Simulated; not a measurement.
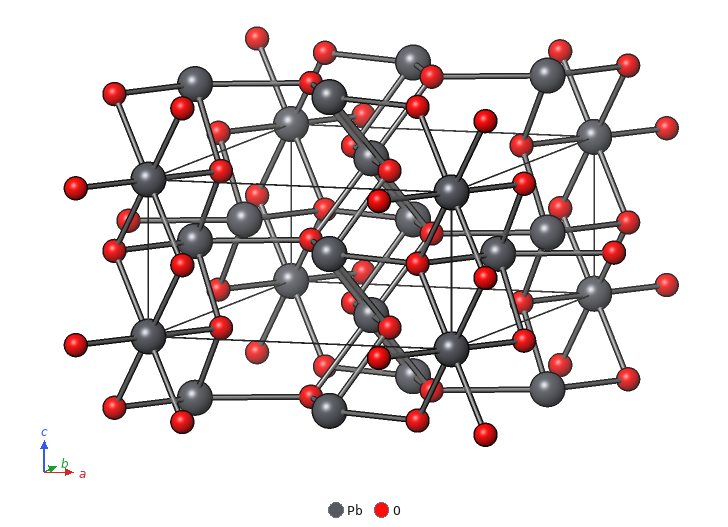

Crystal structure, ball-and-stick style, seen slightly off an axis. The wireframe shows the conventional unit cell. The first bonded neighbours in the surrounding cells are also shown.

Pb$_{3}$O$_{4}$, space group Pbam (No. 55), a = 6.960 Å, b = 9.944 Å, c = 3.449 Å, α = 90.00°, β = 90.00°, γ = 90.00°. The structure comes from a structure listed in the Materials Project. Earlier steps of the study may have refined or changed the cell and positions. It was run through an electronic-structure code as a DFT input.

This one geometry was computed with an electronic-structure code (DFT, plane waves, PAW) at five levels of theory: PBE, PBE0, PBE with spin-orbit coupling, r2SCAN and HSE06. It was relaxed beforehand with r2SCAN.

### Which level gives the highest pressure at this volume, and what does that say about its equilibrium volume?

Highest: PBE (4.2 GPa) and PBE with spin-orbit coupling (3.9 GPa), which points to the largest equilibrium volume. Lowest, with the smallest volume: PBE0 (-1.3 GPa) and HSE06 (-1.2 GPa). Levels within 0.5 GPa of each other can't be told apart.

### How does the band gap change with the level of theory?

PBE with spin-orbit coupling: a gap of 1.04 eV, indirect; PBE: a gap of 1.08 eV, indirect; r2SCAN: a gap of 1.35 eV, indirect; HSE06: a gap of 1.88 eV, indirect; PBE0: a gap of 2.55 eV, indirect.

### Collect the results in a table.

| level | cutoff (eV) | k-mesh of the run's cell | gap (eV) | pressure (GPa) |
| --- | --- | --- | --- | --- |
| PBE | 420 | 4×4×8 | 1.08 | 4.2 |
| PBE0 | 420 | 2×2×4 | 2.55 | -1.3 |
| PBE with spin-orbit coupling | 420 | 4×4×8 | 1.04 | 3.9 |
| r2SCAN | 500 | 4×4×8 | 1.35 | 0.0 |
| HSE06 | 420 | 2×2×4 | 1.88 | -1.2 |

Gaps are taken on the k-mesh, the band path or extra points of each run.

Time and hardware: 5 timed runs behind this (inputs of 14 atoms) took 17 to 91 s of wall time each (median 31 s), on one NVIDIA H100 GPU, with 2 threads of AMD EPYC 7R13 (Zen 3). Among them: PBE band structure, 17 s; r2SCAN single point, 31 s; PBE0 single point, 78 s; HSE06 single point, 91 s. This isn't a like-for-like benchmark. The hosts were shared with other jobs. The program was a development build.
